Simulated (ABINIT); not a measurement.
# Single-point calculation, with input and output: WSi₂

The run: single-point calculation of WSi₂ (I4/mmm, 3 atoms in the cell). Method and program: Kohn-Sham DFT of a periodic cell, PBEsol, PseudoDojo NC SR PBEsol v0.4.1 standard, no spin polarisation (ABINIT 10.8.3).

The structure derives from an entry of the Crystallography Open Database.

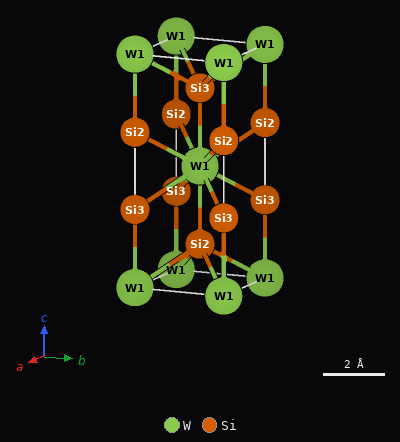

*The structure (ball-and-stick view of the cell 2 times as large as that of the calculation, set on its symmetry axes, seen slightly off an axis; atoms are numbered from 1 in the order of the input). An atom can appear more than once, as a periodic image.*

### The input
```
pp_dirpath "./"
pseudos "W.upf, Si.upf"

acell 3*1.0 Angstrom
rprim
    -1.6069000000     1.6069000000     3.9149500000
     1.6069000000    -1.6069000000     3.9149500000
     1.6069000000     1.6069000000    -3.9149500000
ntypat 2
znucl 74 14
natom 3
typat 1 2 2
xred
     0.0000000000     0.0000000000     0.0000000000
     0.6653000000     0.6653000000     0.0000000000
     0.3347000000     0.3347000000     0.0000000000

ecut 843.552974 eV

kptopt 1
ngkpt 9 9 9
nshiftk 1
shiftk 0.0 0.0 0.0

ixc -116133

nband 15
occopt 3
tsmear 0.05 eV

nstep 100
tolvrs 1.0e-10

iomode 3
prtwf 0
prteig 0
prtebands 0
enunit 1
prtden 1
prtvha 1
prtvclmb 1
prtpot 1
prtelf 1
```

Hardware: 1 thread of Arm Neoverse V1, 112 GiB of memory available, shared host.

Launch command:
```bash
abinit run.abi > log 2>&1
```

### The program's output
```
.Version 10.8.3 of ABINIT
 Symmetries : space group I4/m m m (#139); Bravais tI (body-center tetrag.)
================================================================================
 Values of the parameters that define the memory need of the present run
     intxc =       0    ionmov =       0      iscf =       7    lmnmax =       8
     lnmax =       8     mgfft =      45  mpssoang =       4    mqgrid =    3001
     natom =       3  nloc_mem =       1    nspden =       1   nspinor =       1
    nsppol =       1      nsym =      16    n1xccc =    2501    ntypat =       2
    occopt =       3   xclevel =       2
       mpw =        2269          nfft =       91125          nkpt =          75
================================================================================
================================================================================

--------------------------------------------------------------------------------
------------- Echo of variables that govern the present computation ------------
--------------------------------------------------------------------------------
 -outvars: echo values of preprocessed input variables --------
            acell      1.8897261259E+00  1.8897261259E+00  1.8897261259E+00 Bohr
              amu      1.83850000E+02  2.80855000E+01
             ecut      3.10000000E+01 Hartree
           enunit           1
                       outvar_i_n : Printing only first  50 k-points.
              ixc     -116133
                       outvar_i_n : Printing only first  50 k-points.
         kptrlatt        9    0    0      0    9    0      0    0    9
          kptrlen      5.46588164E+01
            natom           3
            nband          15
            ngfft          45      45      45
             nkpt          75
            nstep         100
             nsym          16
           ntypat           2
                       prtocc : prtvol=0, do not print more k-points.
           occopt           3
        prtebands           0
           prteig           0
           prtelf           1
           prtpot           1
         prtvclmb           1
           prtvha           1
            prtwf           0
            rprim     -1.6069000000E+00  1.6069000000E+00  3.9149500000E+00
                       1.6069000000E+00 -1.6069000000E+00  3.9149500000E+00
                       1.6069000000E+00  1.6069000000E+00 -3.9149500000E+00
          spgroup         139
           tolvrs      1.00000000E-10
           tsmear      1.83746611E-03 Hartree
            typat      1  2  2
                       outvars : Printing only first  50 k-points.
           xangst      0.0000000000E+00  0.0000000000E+00  0.0000000000E+00
                      -3.8735518488E-17 -5.8426343193E-17  5.2092324700E+00
                      -3.4285571006E-17 -1.4594746301E-17  2.6206675300E+00
            xcart      0.0000000000E+00  0.0000000000E+00  0.0000000000E+00
                      -7.3199521287E-17 -1.1040978717E-16  9.8440226945E+00
                      -6.4790339272E-17 -2.7580073386E-17  4.9523438988E+00
             xred      0.0000000000E+00  0.0000000000E+00  0.0000000000E+00
                       6.6530000000E-01  6.6530000000E-01 -3.0232703243E-17
                       3.3470000000E-01  3.3470000000E-01 -1.5209508155E-17
            znucl       74.00000   14.00000

================================================================================

 chkinp: Checking input parameters for consistency.

================================================================================
== DATASET  1 ==================================================================

--- !DatasetInfo
iteration_state: {dtset: 1, }
dimensions: {natom: 3, nkpt: 75, mband: 15, nsppol: 1, nspinor: 1, nspden: 1, mpw: 2269, }
cutoff_energies: {ecut:  31.0, pawecutdg:  -1.0, }
electrons: {nelect:   2.20000000E+01, charge:   0.00000000E+00, occopt:   3.00000000E+00, tsmear:   1.83746611E-03, }
meta: {optdriver: 0, ionmov: 0, optcell: 0, iscf: 7, paral_kgb: 0, }
...

 Real(R)+Recip(G) space primitive vectors, cartesian coordinates (Bohr,Bohr^-1):
 R(1)= -3.0366009  3.0366009  7.3981833  G(1)=  0.0000000  0.1646578  0.0675842
 R(2)=  3.0366009 -3.0366009  7.3981833  G(2)=  0.1646578  0.0000000  0.0675842
 R(3)=  3.0366009  3.0366009 -7.3981833  G(3)=  0.1646578  0.1646578  0.0000000
 Unit cell volume ucvol=  2.7287297E+02 bohr^3
 Angles (23,13,12)=  1.38415317E+02  1.38415317E+02  6.02675125E+01 degrees

 getcut: wavevector=  0.0000  0.0000  0.0000  ngfft=  45  45  45
         ecut(hartree)=     31.000   => boxcut(ratio)=   2.05435

--- Pseudopotential description ------------------------------------------------
- pspini: atom type   1  psp file is ./W.upf
12 -116133 3 -1 1396                          pspcod,pspxc,lmax,lloc,mmax
     nproj     2     2     2     2

- pspini: atom type   2  psp file is ./Si.upf
12 -116133 2 -1 1510                          pspcod,pspxc,lmax,lloc,mmax
     nproj     2     2     2     0

   5.99346954E+02                                ecore*ucvol(ha*bohr**3)
--------------------------------------------------------------------------------

================================================================================

--- !BeginCycle
iteration_state: {dtset: 1, }
solver: {iscf: 7, nstep: 100, nline: 4, wfoptalg: 0, }
tolerances: {tolvrs: 1.00E-10, }
...

     iter   Etot(hartree)      deltaE(h)  residm     vres2
 ETOT  1  -84.310476938108    -8.431E+01 6.741E-02 2.759E+01
 ETOT  2  -84.338814223795    -2.834E-02 2.415E-02 4.756E+01
 ETOT  3  -84.343477944819    -4.664E-03 9.517E-03 4.887E-01
 ETOT  4  -84.343526763548    -4.882E-05 3.472E-03 2.267E-03
 ETOT  5  -84.343527087468    -3.239E-07 3.557E-03 1.651E-04
 ETOT  6  -84.343527105400    -1.793E-08 1.455E-03 6.006E-07
 ETOT  7  -84.343527105501    -1.009E-10 1.056E-03 3.461E-08
 ETOT  8  -84.343527105501    -5.684E-14 5.663E-04 2.776E-10
 ETOT  9  -84.343527105502    -9.805E-13 5.033E-04 1.693E-12

 At SCF step    9       vres2   =  1.69E-12 < tolvrs=  1.00E-10 =>converged.

 Compute ELF
--------------------------------------------------------------------------------

 Compute kinetic energy density

 Compute gradient of the electron density
 Electron Localization Function (ELF) [min:0;max:1]
)     Maximum=    8.3313E-01  at reduced coord.    0.9333    0.9333    0.8000
)     Minimum=    1.3198E-06  at reduced coord.    0.3333    0.3333    0.0000
   Integrated=    1.2440E+02

--------------------------------------------------------------------------------
 End of ELF section

 Cartesian components of stress tensor (hartree/bohr^3)
  sigma(1 1)=  6.97940096E-05  sigma(3 2)=  0.00000000E+00
  sigma(2 2)=  6.97940096E-05  sigma(3 1)=  0.00000000E+00
  sigma(3 3)=  6.43361527E-05  sigma(2 1)=  0.00000000E+00

--- !ResultsGS
iteration_state: {dtset: 1, }
comment   : Summary of ground state results
lattice_vectors:
- [ -3.0366009,   3.0366009,   7.3981833, ]
- [  3.0366009,  -3.0366009,   7.3981833, ]
- [  3.0366009,   3.0366009,  -7.3981833, ]
lattice_lengths: [   8.55424,    8.55424,    8.55424, ]
lattice_angles: [138.415, 138.415,  60.268, ] # degrees, (23, 13, 12)
lattice_volume:   2.7287297E+02
convergence: {deltae: -9.805E-13, res2:  1.693E-12, residm:  5.033E-04, diffor: null, }
etotal    :  -8.43435271E+01
entropy   :   0.00000000E+00
fermie    :   5.07884868E-01
cartesian_stress_tensor: # hartree/bohr^3
- [  6.97940096E-05,   0.00000000E+00,   0.00000000E+00, ]
- [  0.00000000E+00,   6.97940096E-05,   0.00000000E+00, ]
- [  0.00000000E+00,   0.00000000E+00,   6.43361527E-05, ]
pressure_GPa:  -1.9999E+00
xred      :
- [  0.0000E+00,   0.0000E+00,   0.0000E+00,  W]
- [  6.6530E-01,   6.6530E-01,  -3.0233E-17, Si]
- [  3.3470E-01,   3.3470E-01,  -1.5210E-17, Si]
cartesian_forces: # hartree/bohr
- [  1.19014890E-20,  -6.16854719E-21,  -9.03501810E-21, ]
- [ -1.74306035E-20,  -6.26056940E-20,  -1.62761603E-04, ]
- [  5.52911449E-21,   6.87742412E-20,   1.62761603E-04, ]
force_length_stats: {min:   1.61656416E-20, max:   1.62761603E-04, mean:   1.08507735E-04, }
...

 Integrated electronic density in atomic spheres:
 ------------------------------------------------
 Atom  Sphere_radius  Integrated_density
    1        2.00000         10.25933828
    2        2.00000          1.79153924
    3        2.00000          1.79153924
================================================================================

 ----iterations are completed or convergence reached----

 Mean square residual over all n,k,spin=   36.669E-07; max=  50.333E-05
 reduced coordinates (array xred) for    3 atoms
       0.000000000000      0.000000000000      0.000000000000
       0.665300000000      0.665300000000     -0.000000000000
       0.334700000000      0.334700000000     -0.000000000000
 rms dE/dt=  9.8318E-04; max dE/dt=  1.2041E-03; dE/dt below (all hartree)
    1       0.000000000000      0.000000000000      0.000000000000
    2       0.001204140170      0.001204140170     -0.001204140170
    3      -0.001204140170     -0.001204140170      0.001204140170

 cartesian coordinates (angstrom) at end:
    1      0.00000000000000     0.00000000000000     0.00000000000000
    2     -0.00000000000000    -0.00000000000000     5.20923247000000
    3     -0.00000000000000    -0.00000000000000     2.62066753000000

 cartesian forces (hartree/bohr) at end:
    1      0.00000000000000    -0.00000000000000    -0.00000000000000
    2     -0.00000000000000    -0.00000000000000    -0.00016276160258
    3      0.00000000000000     0.00000000000000     0.00016276160258
 frms,max,avg= 7.6726555E-05 1.6276160E-04   0.000E+00  0.000E+00  0.000E+00 h/b

 cartesian forces (eV/Angstrom) at end:
    1      0.00000000000000    -0.00000000000000    -0.00000000000000
    2     -0.00000000000000    -0.00000000000000    -0.00836953811620
    3      0.00000000000000     0.00000000000000     0.00836953811620
 frms,max,avg= 3.9454381E-03 8.3695381E-03   0.000E+00  0.000E+00  0.000E+00 e/A
 length scales=  1.889726125908  1.889726125908  1.889726125908 bohr
              =  1.000000000000  1.000000000000  1.000000000000 angstroms
 Fermi (or HOMO) energy (eV) =  13.82025   Average Vxc (eV)= -12.65246
 Eigenvalues (   eV  ) for nkpt=  75  k points:
 kpt#   1, nband= 15, wtk=  0.00137, kpt=  0.0000  0.0000  0.0000 (reduced coord)
 -59.94111  -24.19968  -24.16835  -24.16835   -0.17560    7.03594   10.17434   10.54753
  11.05355   11.05355   14.50697   16.65028   16.81545   16.98078   16.98078
 prteigrs : prtvol=0 or 1, do not print more k-points.

--- !EnergyTerms
iteration_state     : {dtset: 1, }
comment             : Components of total free energy in Hartree
kinetic             :  2.37855797066819E+01
hartree             :  1.37942876910599E+01
xc                  : -1.97456545388520E+01
Ewald energy        : -6.26385810867903E+01
psp_core            :  2.19643212830903E+00
local_psp           : -5.55113539455104E+01
non_local_psp       :  1.37758685584284E+01
internal            : -8.43434214866733E+01
'-kT*entropy'       : -1.05618828740827E-04
total_energy        : -8.43435271055021E+01
total_energy_eV     : -2.29510429341619E+03
band_energy         : -5.25901185212651E+00
...

 Cartesian components of stress tensor (hartree/bohr^3)
  sigma(1 1)=  6.97940096E-05  sigma(3 2)=  0.00000000E+00
  sigma(2 2)=  6.97940096E-05  sigma(3 1)=  0.00000000E+00
  sigma(3 3)=  6.43361527E-05  sigma(2 1)=  0.00000000E+00

-Cartesian components of stress tensor (GPa)         [Pressure= -1.9999E+00 GPa]
- sigma(1 1)=  2.05341066E+00  sigma(3 2)=  0.00000000E+00
- sigma(2 2)=  2.05341066E+00  sigma(3 1)=  0.00000000E+00
- sigma(3 3)=  1.89283496E+00  sigma(2 1)=  0.00000000E+00

== END DATASET(S) ==============================================================
================================================================================

 -outvars: echo values of variables after computation  --------
            acell      1.8897261259E+00  1.8897261259E+00  1.8897261259E+00 Bohr
           etotal     -8.4343527106E+01
            fcart      1.1901489022E-20 -6.1685471857E-21 -9.0350181040E-21
                      -1.7430603513E-20 -6.2605694033E-20 -1.6276160258E-04
                       5.5291144905E-21  6.8774241219E-20  1.6276160258E-04
            rprim     -1.6069000000E+00  1.6069000000E+00  3.9149500000E+00
                       1.6069000000E+00 -1.6069000000E+00  3.9149500000E+00
                       1.6069000000E+00  1.6069000000E+00 -3.9149500000E+00
           strten      6.9794009578E-05  6.9794009578E-05  6.4336152744E-05
                       0.0000000000E+00  0.0000000000E+00  0.0000000000E+00
           xangst      0.0000000000E+00  0.0000000000E+00  0.0000000000E+00
                      -3.8735518488E-17 -5.8426343193E-17  5.2092324700E+00
                      -3.4285571006E-17 -1.4594746301E-17  2.6206675300E+00
             xred      0.0000000000E+00  0.0000000000E+00  0.0000000000E+00
                       6.6530000000E-01  6.6530000000E-01 -3.0232703243E-17
                       3.3470000000E-01  3.3470000000E-01 -1.5209508155E-17
 Calculation completed.
```

### Results in brief

```tsv
quantity	value
outcome	converged
space group (tolerance 0.01 Å)	I4/mmm (139)
electrons treated	22
free energy	−2295.1043 eV
Fermi energy	13.820 eV
gap on the k-point mesh	none (metallic)
pressure	−2.00 GPa
largest force (length of the vector)	0.008 eV/Å
wall time	2.2 min
peak memory	0.11 GiB
```

### Remarks

Points of doubt noted for this run: cutoff too low for stress. Spin–orbit coupling is left out, which matters for W.
